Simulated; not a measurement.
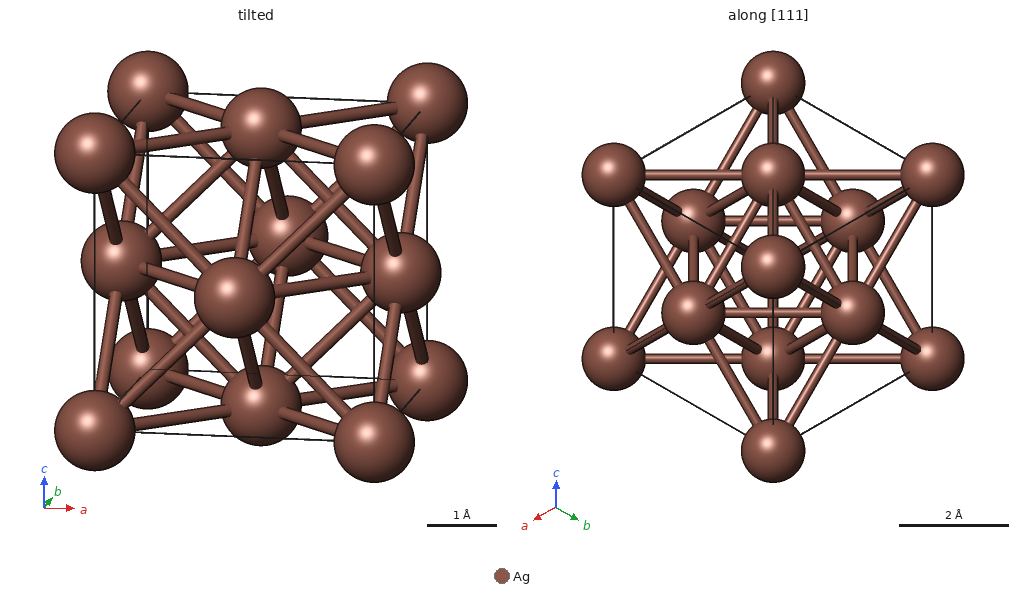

Ball-and-stick drawing of the structure, looking slightly off an axis and along [111]. Thin lines show the conventional unit cell, with boundary atoms drawn in all their periodic places. Cell: a = 4.166 Å, b = 4.166 Å, c = 4.166 Å, α = 90.00°, β = 90.00°, γ = 90.00°.

Describe the crystal.

The element is silver. The atoms follow space group Fm-3m (No. 225); the Bravais lattice is face-centred cubic. Prototype: face-centred cubic (Cu type). The cell holds four atoms. About every Ag there are twelve Ag in a cuboctahedral arrangement at about 2.9 Å. The bonds build a three-dimensional framework.

The initial geometry was a structure as deposited in the Crystallography Open Database. The cell was then strained or its atoms displaced on purpose. The program was used for an electronic-structure calculation on it.

At this level of theory the cell isn't at rest (stretched, at -12 GPa), so its distances can differ from those at equilibrium, the more so the softer the solid.

The run behind this took 9.1 s on one thread of Arm Neoverse V1, with a peak memory of 0.29 GiB. The command was `dft run input.yaml --threads 1 --pin off --max-ram 3072MiB --backend cpu --events-out ev --progress --plain --runs-dir out`. The host was shared, so the time is rough. The program was a development build.
